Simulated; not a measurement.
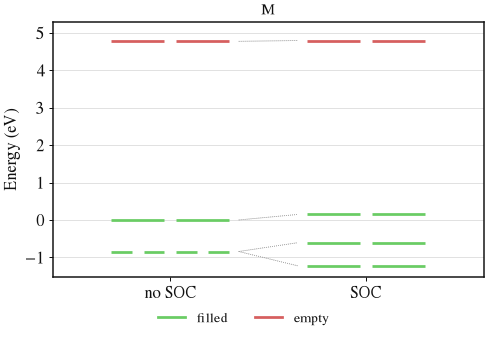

Levels at M, each bar one state with spin counted. Zero is the valence top without spin-orbit coupling, and the two sets are aligned on the mean of the six top valence states at M.

System: CsCl-type CsI, space group Pm-3m (No. 221), 2 atoms in the cell, volume scaled by a factor 1.04; cubic a = 4.627 Å. Run without spin-orbit coupling: r2SCAN with D3(BJ) dispersion, built-in PAW, 6×6×6 k mesh, 500 eV cutoff, Fermi-Dirac smearing of 0.05 eV. Run with it: r2SCAN, built-in PAW, 6×6×6 k mesh, 500 eV cutoff, Fermi-Dirac smearing of 0.05 eV. Neither carries moments.

> What happens to the direct gaps?

The vertical gap goes from 4.77 to 4.65 eV at M.

> And the smallest gap over all k points computed?

It narrows from 4.47 eV (valence top at M, conduction bottom at Γ) to 4.25 eV (valence top at Γ, conduction bottom at Γ).

The PAW data sets were made with another functional. LDA, GGA and most meta-GGA functionals understate gaps.

Wall-clock times with 2 atoms in the input: r2SCAN+D3(BJ) single point, 2.8 s; r2SCAN single point with spin-orbit coupling, 17 s. They ran on 2 threads of Arm Neoverse V2. Each time covers all that its run computed. The hosts were shared with other jobs. The program was a development build.
